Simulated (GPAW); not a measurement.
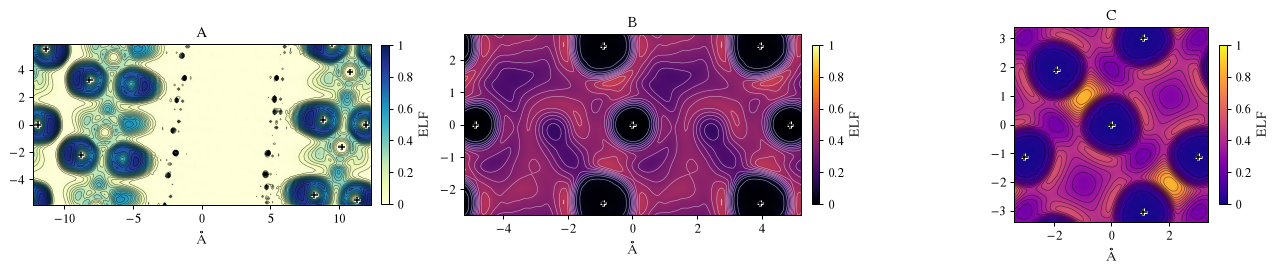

The electron localisation function of 3 systems, each on a plane through atoms (crosses mark nuclei in the plane).

Level of theory: GPAW 26.7.0, Kohn-Sham DFT of a periodic cell, PBEsol, PAW data sets made by gpaw-setup for the functional.

System 1: Al2Cu, the (001) plane of the conventional cell. Space group I4/mcm; computed pressure about −3 GPa in this cell.

System 2: AlPt, the (100) plane of the conventional cell. Space group P2₁3; a cell that goes back to a database of computed crystals (as listed there, or changed since), not necessarily the ambient phase.

```
Pt Al
1.0
     4.87893    0.00000    0.00000
     0.00000    4.87893    0.00000
     0.00000    0.00000    4.87893
Pt Al
4 4
Direct
  0.84494 0.65506 0.34494
  0.65506 0.34494 0.84494
  0.34494 0.84494 0.65506
  0.15506 0.15506 0.15506
  0.15597 0.34403 0.65597
  0.34403 0.65597 0.15597
  0.65597 0.15597 0.34403
  0.84403 0.84403 0.84403
```

System 3: WS2, the (111) plane of the conventional cell. Space group P-3m1; a cell that goes back to a database of computed crystals (as listed there, or changed since), not necessarily the ambient phase.

Which map belongs to which system?

Panel A is system 3, WS2: the plane holds W and S. W–S (2.41 Å): the ELF peaks at about 0.80 in the valence shell of S, 0.9 Å from its nucleus, and is about 0.50 at the midpoint. Panel B is system 2, AlPt: the plane holds Pt and Al. Al–Pt (2.60 Å): the ELF is about 0.45 at the midpoint. Panel C is system 1, Al2Cu: the plane holds Al. Al–Al (2.71 Å): the ELF peaks at about 0.85 between the atoms.

Time and hardware: 3 timed runs behind this (PBEsol single point; inputs of 6 to 8 atoms) took 2.2 to 3.9 min of wall time each, on one thread of Arm Neoverse V2. The hosts were shared with other jobs.
